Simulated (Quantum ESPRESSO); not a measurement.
## Single-point calculation of GaAs

System: GaAs (F-43m, 2 atoms in the cell).
Method: Kohn-Sham DFT of a periodic cell, PBE, PseudoDojo 0.4 FR PBE standard, no spin polarisation (Quantum ESPRESSO 7.5).

The structure derives from an entry of the Crystallography Open Database. Some settings of this run were made unusual or wrong on purpose.

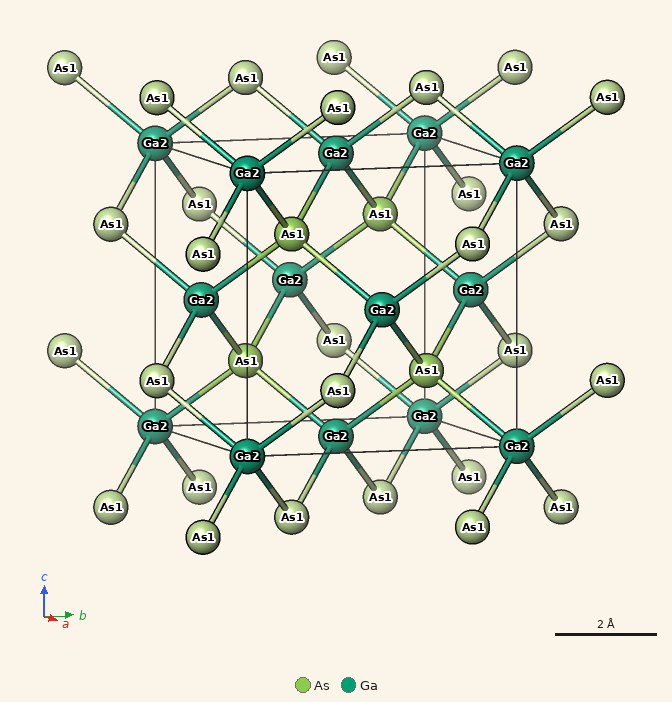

The structure as given in the input (ball-and-stick view of the cell 4 times as large as that of the calculation, set on its symmetry axes, seen slightly off an axis; neighbours outside the cell are drawn fainter; atoms are numbered from 1 in the order of the input). An atom can appear more than once, as a periodic image. Near neighbours in the periodic cell (some may lie outside the picture): As has 4 Ga at 2.45 Å; Ga has 4 As at 2.45 Å.

What the run reported:

```csv
quantity,value
outcome,converged
space group (tolerance 0.01 Å),F-43m (216)
electrons treated,28
free energy,−4949.0396 eV
Fermi energy,10.106 eV
gap on the k-point mesh,0.24 eV
pressure,55.58 GPa
largest force (length of the vector),under 0.001 eV/Å
hardware,"1 thread of Arm Neoverse V1, 24 GiB of memory available, shared host"
wall time,2.3 s
peak memory,0.11 GiB
```

Diagnosis:

Some settings of this run were drawn to be unusual or wrong (k set to [1, 1, 1] (from [8, 8, 8])). It converged; results that depend on the unusual settings are not reference values. Points of doubt noted for this run: coarse mesh. The mesh needn't hold the band edges, so the true gap of this method can differ.

The input:
```
&CONTROL
  calculation = 'scf'
  prefix = 'pwscf'
  outdir = './tmp'
  pseudo_dir = './pseudo'
  tprnfor = .true.
  tstress = .true.
  disk_io = 'nowf'
/
&SYSTEM
  ibrav = 0
  nat = 2
  ntyp = 2
  ecutwfc = 84
  nbnd = 21
  occupations = 'smearing'
  smearing = 'fd'
  degauss = 0.00367493
/
&ELECTRONS
  conv_thr = 4d-10
  electron_maxstep = 80
  mixing_beta = 0.5
/
ATOMIC_SPECIES
As    74.9216 As.upf
Ga    69.7230 Ga.upf
CELL_PARAMETERS angstrom
   0.0000000000    2.8268500000    2.8268500000
   2.8268500000    0.0000000000    2.8268500000
   2.8268500000    2.8268500000    0.0000000000
ATOMIC_POSITIONS crystal
As     0.7500000000    0.7500000000    0.7500000000
Ga     0.0000000000    0.0000000000    0.0000000000
K_POINTS automatic
1 1 1 0 0 0
```

Launched with:
```bash
OMP_NUM_THREADS=1 pw.x -in pw.in > pw.out
```

What the program printed:
```
This program is part of the open-source Quantum ESPRESSO suite
     for quantum simulation of materials; please cite
         "P. Giannozzi et al., J. Phys.:Condens. Matter 21 395502 (2009);
         "P. Giannozzi et al., J. Phys.:Condens. Matter 29 465901 (2017);
         "P. Giannozzi et al., J. Chem. Phys. 152 154105 (2020);
          URL
     in publications or presentations arising from this work. More details at

     Message from routine setup:
     using ibrav=0 with symmetry is DISCOURAGED, use correct ibrav instead

     G-vector sticks info
     --------------------
     sticks:   dense  smooth     PW     G-vecs:    dense   smooth      PW
     Sum        1333    1333    313                31775    31775    3839

     Using Slab Decomposition

     bravais-lattice index     =            0
     lattice parameter (alat)  =       7.5547  a.u.
     unit-cell volume          =     304.8842 (a.u.)^3
     number of atoms/cell      =            2
     number of atomic types    =            2
     number of electrons       =        28.00
     number of Kohn-Sham states=           21
     kinetic-energy cutoff     =      84.0000  Ry
     charge density cutoff     =     336.0000  Ry
     scf convergence threshold =      4.0E-10
     mixing beta               =       0.5000
     number of iterations used =            8  plain     mixing
     Exchange-correlation= PBE
                           (   1   4   3   4   0   0   0)

     celldm(1)=   7.554690  celldm(2)=   0.000000  celldm(3)=   0.000000
     celldm(4)=   0.000000  celldm(5)=   0.000000  celldm(6)=   0.000000

     crystal axes: (cart. coord. in units of alat)
               a(1) = (   0.000000   0.707107   0.707107 )
               a(2) = (   0.707107   0.000000   0.707107 )
               a(3) = (   0.707107   0.707107   0.000000 )

     reciprocal axes: (cart. coord. in units 2 pi/alat)
               b(1) = ( -0.707107  0.707107  0.707107 )
               b(2) = (  0.707107 -0.707107  0.707107 )
               b(3) = (  0.707107  0.707107 -0.707107 )

     PseudoPot. # 1 for As read from file:
     As.upf
     Pseudo is Norm-conserving + core correction, Zval = 15.0
     Generated using ONCVPSP code by D. R. Hamann
     Using radial grid of 1358 points,  6 beta functions with:
                l(1) =   0
                l(2) =   0
                l(3) =   1
                l(4) =   1
                l(5) =   2
                l(6) =   2

     PseudoPot. # 2 for Ga read from file:
     Ga.upf
     Pseudo is Norm-conserving + core correction, Zval = 13.0
     Generated using ONCVPSP code by D. R. Hamann
     Using radial grid of 1926 points,  6 beta functions with:
                l(1) =   0
                l(2) =   0
                l(3) =   1
                l(4) =   1
                l(5) =   2
                l(6) =   2

     atomic species   valence    mass     pseudopotential
     As               15.00    74.92160     As( 1.00)
     Ga               13.00    69.72300     Ga( 1.00)

     24 Sym. Ops. (no inversion) found

   Cartesian axes

     site n.     atom                  positions (alat units)
         1        As     tau(   1) = (   1.0606602   1.0606602   1.0606602  )
         2        Ga     tau(   2) = (   0.0000000   0.0000000   0.0000000  )

     number of k points=     1  Fermi-Dirac smearing, width (Ry)=  0.0037
                       cart. coord. in units 2pi/alat
        k(    1) = (   0.0000000   0.0000000   0.0000000), wk =   2.0000000

     Dense  grid:    31775 G-vectors     FFT dimensions: (  45,  45,  45)

     Initial potential from superposition of free atoms

     starting charge      27.9971, renormalised to      28.0000
     Starting wfcs are   18 randomized atomic wfcs +    3 random wfcs

     Self-consistent Calculation

     iteration #  1     ecut=    84.00 Ry     beta= 0.50
     Davidson diagonalization with overlap
     ethr =  1.00E-02,  avg # of iterations =  7.0

     total energy              =    -363.63682164 Ry
     estimated scf accuracy    <       0.51784294 Ry

     iteration #  2     ecut=    84.00 Ry     beta= 0.50
     Davidson diagonalization with overlap
     ethr =  1.85E-03,  avg # of iterations =  2.0

     total energy              =    -363.72879628 Ry
     estimated scf accuracy    <       0.09037937 Ry

     iteration #  3     ecut=    84.00 Ry     beta= 0.50
     Davidson diagonalization with overlap
     ethr =  3.23E-04,  avg # of iterations =  2.0

     total energy              =    -363.74630965 Ry
     estimated scf accuracy    <       0.01862304 Ry

     iteration #  4     ecut=    84.00 Ry     beta= 0.50
     Davidson diagonalization with overlap
     ethr =  6.65E-05,  avg # of iterations =  2.0

     total energy              =    -363.74760171 Ry
     estimated scf accuracy    <       0.00049031 Ry

     iteration #  5     ecut=    84.00 Ry     beta= 0.50
     Davidson diagonalization with overlap
     ethr =  1.75E-06,  avg # of iterations =  4.0

     total energy              =    -363.74768562 Ry
     estimated scf accuracy    <       0.00009827 Ry

     iteration #  6     ecut=    84.00 Ry     beta= 0.50
     Davidson diagonalization with overlap
     ethr =  3.51E-07,  avg # of iterations =  2.0

     total energy              =    -363.74770164 Ry
     estimated scf accuracy    <       0.00000758 Ry

     iteration #  7     ecut=    84.00 Ry     beta= 0.50
     Davidson diagonalization with overlap
     ethr =  2.71E-08,  avg # of iterations =  3.0

     total energy              =    -363.74770285 Ry
     estimated scf accuracy    <       0.00000057 Ry

     iteration #  8     ecut=    84.00 Ry     beta= 0.50
     Davidson diagonalization with overlap
     ethr =  2.05E-09,  avg # of iterations =  3.0

     total energy              =    -363.74770302 Ry
     estimated scf accuracy    <       0.00000003 Ry

     iteration #  9     ecut=    84.00 Ry     beta= 0.50
     Davidson diagonalization with overlap
     ethr =  8.99E-11,  avg # of iterations =  3.0

     total energy              =    -363.74770304 Ry
     estimated scf accuracy    <          2.0E-09 Ry

     iteration # 10     ecut=    84.00 Ry     beta= 0.50
     Davidson diagonalization with overlap
     ethr =  7.27E-12,  avg # of iterations =  2.0

     End of self-consistent calculation

          k = 0.0000 0.0000 0.0000 (  3839 PWs)   bands (ev):

   -23.4463 -23.4463 -23.4463 -23.4398 -23.4398  -6.3061  -6.3061  -6.3061
    -6.2847  -6.2847  -2.8631   9.9546   9.9546   9.9546  10.1970  12.9503
    12.9503  12.9503  16.6289  19.5200  19.5200

     the Fermi energy is    10.1058 ev

!    total energy              =    -363.74770304 Ry
     estimated scf accuracy    <          6.8E-11 Ry
     smearing contrib. (-TS)   =      -0.00710001 Ry
     internal energy E=F+TS    =    -363.74060303 Ry

     The total energy is F=E-TS. E is the sum of the following terms:
     one-electron contribution =    -192.93079243 Ry
     hartree contribution      =     117.28790306 Ry
     xc contribution           =     -89.74487989 Ry
     ewald contribution        =    -198.35283378 Ry

     convergence has been achieved in  10 iterations

     Forces acting on atoms (cartesian axes, Ry/au):

     atom    1 type  1   force =    -0.00000000   -0.00000000   -0.00000000
     atom    2 type  2   force =    -0.00000000    0.00000000   -0.00000000

     Total force =     0.000000     Total SCF correction =     0.000000

     Computing stress (Cartesian axis) and pressure

          total   stress  (Ry/bohr**3)                   (kbar)     P=      555.81
   0.00377830   0.00000000   0.00000000          555.81        0.00        0.00
   0.00000000   0.00377830   0.00000000            0.00      555.81        0.00
   0.00000000   0.00000000   0.00377830            0.00        0.00      555.81

=------------------------------------------------------------------------------=
   JOB DONE.
=------------------------------------------------------------------------------=
```
